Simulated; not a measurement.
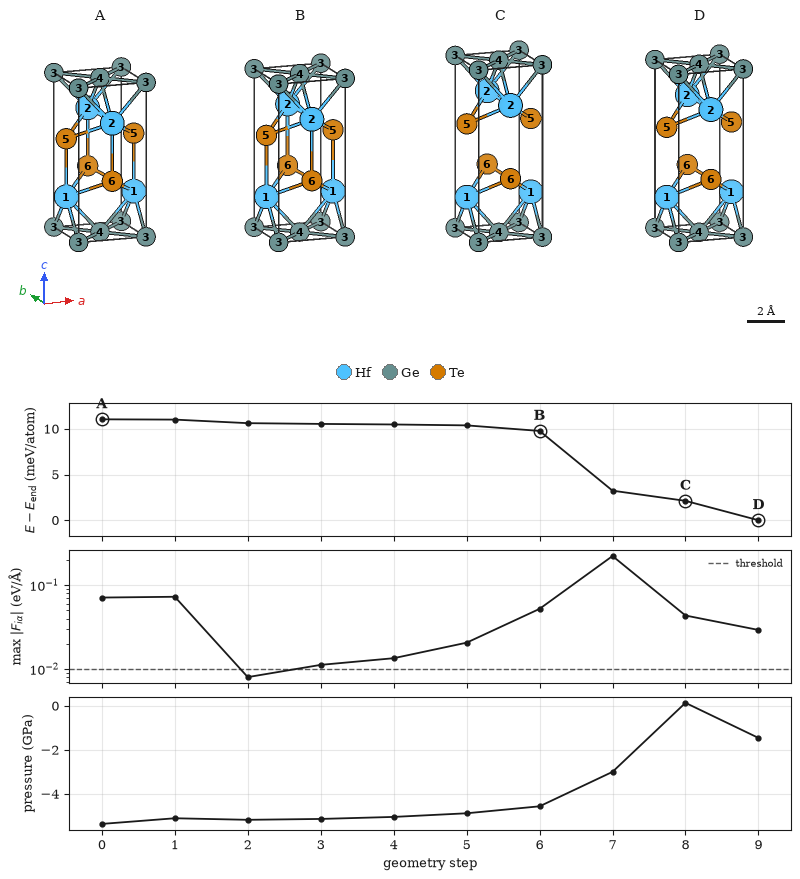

Frames of a relaxation of a crystal of HfGeTe (set up in P4/nmm), marked on the history of the run. A ball-and-stick model of the cell of the calculation, seen slightly off an axis.

Case: volume × 1.06, shape and atoms relaxed.

Method: DFT PBEsol, scalar-relativistic, plane waves, PAW. Settings: plane-wave cutoff 420 eV; k-point mesh 10 × 10 × 4; occupations gaussian; smearing width 0.1 eV; no spin polarisation; cell relaxed at fixed volume; force threshold 0.01 eV/Å; at most 30 steps.

What happens along the run?

Answer. The run was cut off at its time limit before it had confirmed the relaxation, so the last structure need not be the relaxed one. The energy falls by 11.0 meV per atom in 9 geometry steps. Largest force component: 0.071 eV/Å at the start, 0.029 eV/Å at the end. The pressure goes from −5.36 to −1.46 GPa. The largest moves relative to the cell, 0.19 Å, are those of Hf1 and Hf2. Hf1 goes along −c. By element the largest moves are Hf 0.19 Å, Te 0.18 Å. Ge stays in place. The drawn cell changes at constant volume: a = b 3.909 → 3.747 Å (−4.2 %), c 8.626 → 9.392 Å (+8.9 %). Among the contacts that change: Hf1–Te5 3.242 → 3.904 Å, Ge3–Ge4 2.764 → 2.649 Å, Hf1–Te6 2.991 → 2.932 Å, Hf1–Ge3 2.884 → 2.826 Å. Bond angles that change, for instance: Hf1–Te6–Hf1 135.1° → 129.3°, Hf1–Te6–Hf1 81.6° → 79.4°. The space group stays P4/nmm (No. 129). Cost: 8.6 min on 1 thread of Arm Neoverse V1, on a shared host, peak memory 0.69 GiB. From step 0 to 6: Hf and Te atoms move most (0.05 Å), energy −1.3 meV per atom. From step 6 to 8: Hf atoms move most (0.19 Å), energy −7.6 meV per atom. From step 8 to 9: Hf atoms move most (0.05 Å), energy −2.1 meV per atom.
